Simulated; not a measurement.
**LaScO3: density, localisation and related maps**

The calculation's input:

```
crystal:
  lattice:
    - [5.834958454, 0.0, 0.0]
    - [0.0, 8.1438379833, 0.0]
    - [0.0, 0.0, 5.697900399]
  atoms:
    - { symbol: La, position: [0.9542961732, 0.25, 0.0118377442] }
    - { symbol: La, position: [0.5457038268, 0.75, 0.5118377442] }
    - { symbol: La, position: [0.4542961732, 0.25, 0.4881622558] }
    - { symbol: La, position: [0.0457038268, 0.75, 0.9881622558] }
    - { symbol: Sc, position: [0.5, 0.0, 0.0] }
    - { symbol: Sc, position: [0.0, 0.0, 0.5] }
    - { symbol: Sc, position: [0.0, 0.5, 0.5] }
    - { symbol: Sc, position: [0.5, 0.5, 0.0] }
    - { symbol: O, position: [0.5350151624, 0.25, 0.8988808926] }
    - { symbol: O, position: [0.9649848376, 0.75, 0.3988808926] }
    - { symbol: O, position: [0.0350151624, 0.25, 0.6011191074] }
    - { symbol: O, position: [0.4649848376, 0.75, 0.1011191074] }
    - { symbol: O, position: [0.2966662131, 0.9461557951, 0.7035303098] }
    - { symbol: O, position: [0.2033337869, 0.0538442049, 0.2035303098] }
    - { symbol: O, position: [0.7966662131, 0.5538442049, 0.7964696902] }
    - { symbol: O, position: [0.7033337869, 0.4461557951, 0.2964696902] }
    - { symbol: O, position: [0.7033337869, 0.0538442049, 0.2964696902] }
    - { symbol: O, position: [0.7966662131, 0.9461557951, 0.7964696902] }
    - { symbol: O, position: [0.2033337869, 0.4461557951, 0.2035303098] }
    - { symbol: O, position: [0.2966662131, 0.5538442049, 0.7035303098] }
kpoints:
  mp_grid: { grid: [4, 4, 4] }
hamiltonian:
  xc: r2scan
scf:
  occupations: { method: fermi_dirac, width: 0.02 }
relax:
  f_tol: 0.005
  cell: {}
output:
  write_density: true
  write_potential: true
  elf: true
  volumetric_format: npy
```

Below, planes, directions and counts refer to the conventional cell (a = 5.80 Å, b = 8.10 Å, c = 5.68 Å, α = 90.00°, β = 90.00°, γ = 90.00°).

The fields are those of the relaxed geometry.

Space group Pnma; a cell that goes back to a database of computed crystals (as listed there, or changed since), not necessarily the ambient phase; started from the database structure prototype, which need not be the ambient phase.

Method: DFT, r2SCAN, plane waves, PAW.

Core electrons are frozen (PAW), and the valence fields are smoothed inside the atomic spheres.

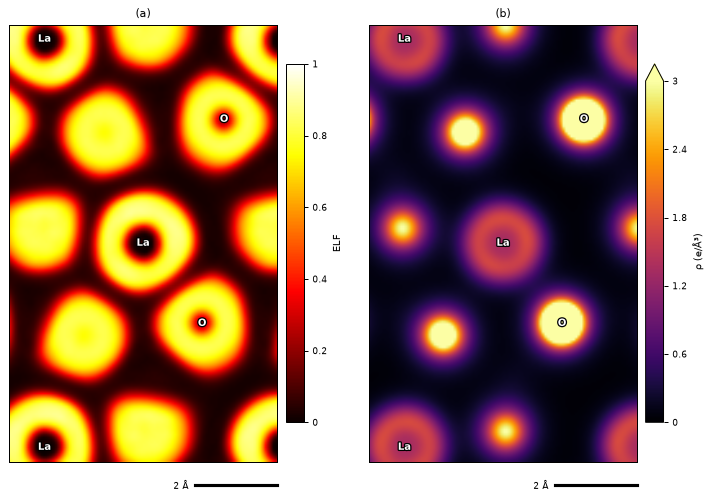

Figure 1. (a) electron localisation function; (b) valence charge density (pseudo) on the (011̄) plane of the conventional cell.

Interpret the plot.

Answer. The plane passes through La and O nuclei.
Atoms just off the plane (O, 0.4 Å away) can leave unmarked features too.
Between the atoms the lowest density in this plane is 0.04 e/Å³.
The features right at La lie inside the PAW spheres, where the map follows smoothed inner orbitals and isn't to be read closely.

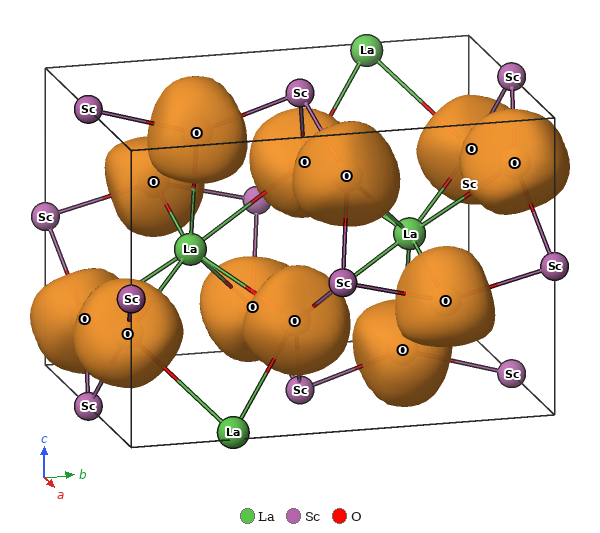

Figure 2. Isosurface of the electron localisation function at 0.6 (orange), seen slightly off an axis. Only the valence region is drawn (cores and ρ < 0.01 e/Å³ removed). Sticks mark near contacts.

Describe the localisation domains.

Answer. At this value the surface marks out twelve regions wrapped around O (the valence shell of each), counted in one cell of 20 atoms. Any copies at cell faces, edges or corners count once. Along the contacts the grid gives the following. Sc–O (2.10 Å): the ELF peaks at about 0.85 in the valence shell of O, 0.6 Å from its nucleus, and is about 0.15 at the midpoint: no shared electron pair shows on this line. La–O (2.39 Å): the ELF is about 0.25 at the midpoint (a largely ionic contact).

Does the calculation make it a metal, or give it a gap?

Answer. It is gapped, with a Kohn–Sham gap of 4.5 eV on the k-point mesh (the band edges may lie off the mesh, which would make the gap smaller).

The r2SCAN relaxation behind this (20 atoms in its input) took 45 s (wall time) on one NVIDIA H100 GPU, with 4 threads of AMD EPYC 7R13 (Zen 3). The host was shared, and the program was a development build.
